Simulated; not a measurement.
A series of calculations on C

## 1. A change

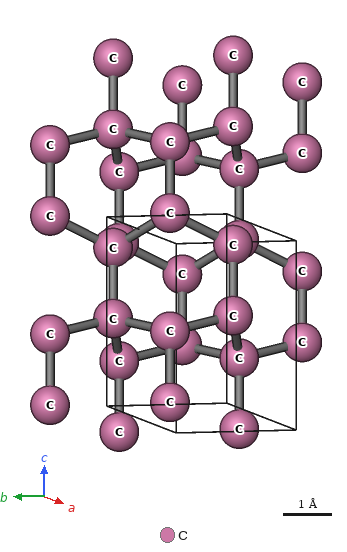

This is a symmetric starting cell of C. A ball-and-stick model of the cell of the calculation, repeated 2 × 2 × 2 with one cell outlined, seen from a free direction.

All numbers below come from an electronic-structure code, DFT PBE, scalar-relativistic, plane waves, PAW. Settings: plane-wave cutoff 420 eV; k-point mesh 12 × 12 × 6; occupations gaussian; smearing width 0.02 eV; no spin polarisation.

Now this is done to it. The cell is strained by +2.2 % along c and +5.2 % across it (volume +13.3 %) and atoms are displaced by up to 0.07 Å (root mean square over those that move 0.06 Å) relative to the cell: C3 0.07 Å along −c. No relaxation follows. The starting cell wasn't computed here and needn't be at equilibrium, so the pressure needn't be due to the change alone.

Input
```yaml
crystal:
  lattice:
    - [2.6544585908, 0.0, 0.0]
    - [-1.3272292954, 2.2988285729, 0.0]
    - [0.0, 0.0, 4.211186128]
  atoms:
    - { symbol: C, position: [0.3333333333, 0.6666666667, 0.0779728659] }
    - { symbol: C, position: [0.6666666667, 0.3333333333, 0.548896802] }
    - { symbol: C, position: [0.3333333333, 0.6666666667, 0.4220271341] }
    - { symbol: C, position: [0.6666666667, 0.3333333333, 0.951103198] }
basis:
  ecutwfc: 420
kpoints:
  mp_grid: { grid: [12, 12, 6] }
hamiltonian:
  xc: pbe
scf:
  occupations: { method: gaussian, width: 0.02 }
output:
  forces: true
  stress: true
  eigenvalues: true
  populations: true
```

Launched with:
```bash
dft run input.yaml --threads 1 --pin off --max-ram 1331MiB --backend cpu --events-out ev --progress --plain --runs-dir out
```

### What is the effect?

The pressure is −34.4 GPa (not all of it need come from the change, since the unchanged cell can be under pressure at this level too). The principal stresses (compression positive) are 6.3 GPa along c and −54.8 GPa across it. The largest forces, 3.8 eV/Å, act on C1 and C3; on C1 it points along −c. The forces point straight back along the displacements (cosine −0.98). Among the bonded contacts that change: C–C 1.544 → 1.449 to 1.694 Å. The space group (tolerance 0.01 Å) goes from P6_3/mmc (No. 194) to P-6m2 (No. 187).

Drawn alike, the variant:

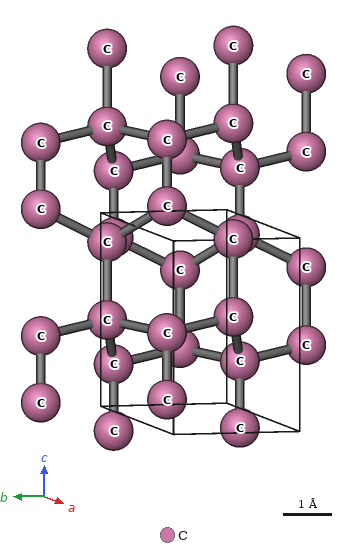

## 2. A change

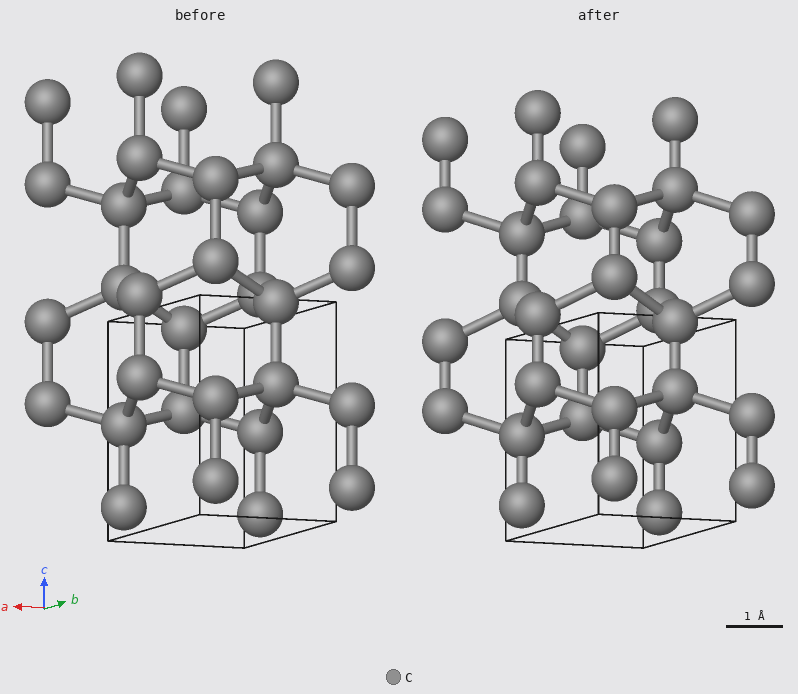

Left: a symmetric starting cell of C. Right: the same structure after one change, at the same scale. The picture is a ball-and-stick view of the cell of the calculation, repeated 2 × 2 × 2 with one cell outlined, seen from a free direction.

Computed with DFT PBE, scalar-relativistic, plane waves, PAW. Settings: plane-wave cutoff 420 eV; k-point mesh 12 × 12 × 6; occupations gaussian; smearing width 0.02 eV; no spin polarisation.

Question: What distinguishes the right structure from the left one?

Answer: The cell is strained by −8.2 % along c and +0.8 % across it (volume −6.7 %) and atoms are displaced by 0.06 Å relative to the cell. No relaxation follows. The starting cell wasn't computed here and needn't be at equilibrium, so the pressure needn't be due to the change alone.

Question: What does the change do?

Answer: Near-neighbour distances before and after: C–C 1.544 → 1.308 to 1.579 Å. The space group stays P6_3/mmc (No. 194). The pressure is 67.5 GPa (not all of it need come from the change, since the unchanged cell can be under pressure at this level too). The principal stresses (compression positive) are 236.3 GPa along c and −16.9 GPa across it. The largest forces, 8.9 eV/Å, act on 4 C atoms of the calculation's cell. The forces point straight back along the displacements (cosine −1.00).

## 3. Distortion

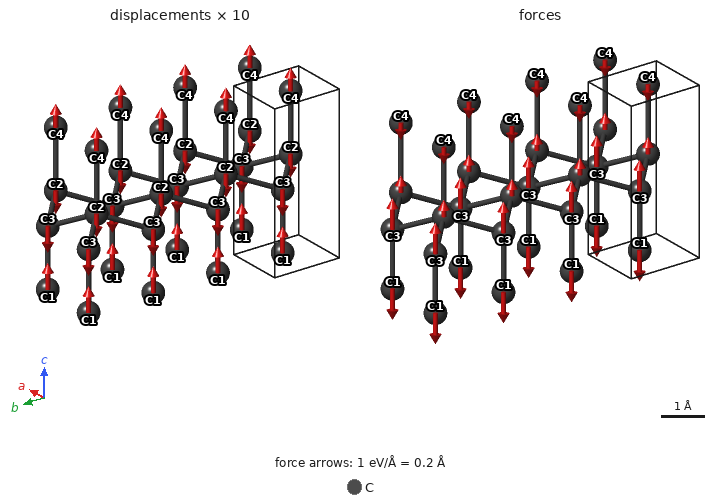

Left: a symmetric starting cell of C, with red arrows for the displacements applied to it (without the part that the change of the cell carries along). Right: the displaced structure with the computed forces. Besides, the cell is strained by +2.2 % along c and +5.2 % across it (volume +13.3 %). Style: ball-and-stick. Shown: the cell of the calculation, repeated 2 × 4 × 1 with one cell outlined, from a free direction.

These are results of DFT PBE, scalar-relativistic, plane waves, PAW, not measurements. Settings: plane-wave cutoff 420 eV; k-point mesh 12 × 12 × 6; occupations gaussian; smearing width 0.02 eV; no spin polarisation.

Question: How do the forces relate to the distortion?

Answer: Atoms are displaced by up to 0.07 Å (root mean square over those that move 0.06 Å) relative to the cell: C3 0.07 Å along −c. No relaxation follows. The starting cell wasn't computed here and needn't be at equilibrium, so the pressure needn't be due to the change alone. Among the bonded contacts that change: C–C 1.544 → 1.449 to 1.694 Å. The space group (tolerance 0.01 Å) goes from P6_3/mmc (No. 194) to P-6m2 (No. 187). The pressure is −34.4 GPa (not all of it need come from the change, since the unchanged cell can be under pressure at this level too). The principal stresses (compression positive) are 6.3 GPa along c and −54.8 GPa across it. The largest forces, 3.8 eV/Å, act on C1 and C3; on C1 it points along −c. The forces point straight back along the displacements (cosine −0.98).

## 4. Distortion

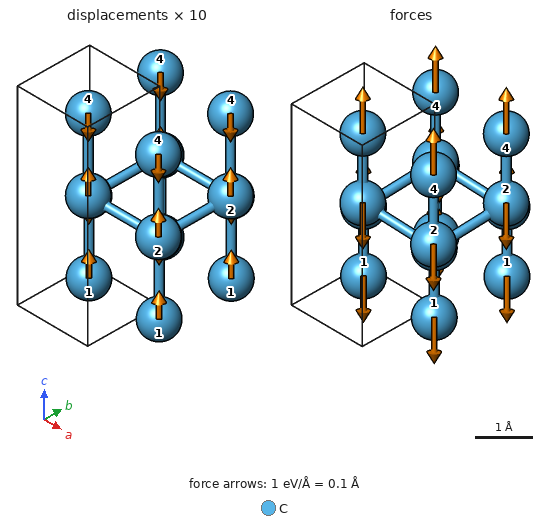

Left: a symmetric starting cell of C, with orange arrows for the displacements applied to it (without the part that the change of the cell carries along). Right: the displaced structure with the computed forces. Besides, the cell is strained by −8.2 % along c and +0.8 % across it (volume −6.7 %). Style: ball-and-stick. Shown: the cell of the calculation, repeated 2 × 2 × 1 with one cell outlined, from a free direction.

These are results of DFT PBE, scalar-relativistic, plane waves, PAW, not measurements. Set-up: plane-wave cutoff 420 eV; k-point mesh 12 × 12 × 6; occupations gaussian; smearing width 0.02 eV; no spin polarisation.

**Describe the distortion and the response.**

Atoms are displaced by 0.06 Å relative to the cell. No relaxation follows. The starting cell wasn't computed here and needn't be at equilibrium, so the pressure needn't be due to the change alone. The pressure is 67.5 GPa (not all of it need come from the change, since the unchanged cell can be under pressure at this level too). The principal stresses (compression positive) are 236.3 GPa along c and −16.9 GPa across it. The largest forces, 8.9 eV/Å, act on 4 C atoms of the calculation's cell. The forces point straight back along the displacements (cosine −1.00). Near-neighbour distances before and after: C–C 1.544 → 1.308 to 1.579 Å. The space group stays P6_3/mmc (No. 194).

Timing: of two timed runs behind this (PBE single point; inputs of 4 atoms), the shorter took 1.8 s of wall time and the longer 3.4 s, on one thread (processor not recorded). The program was a development build.
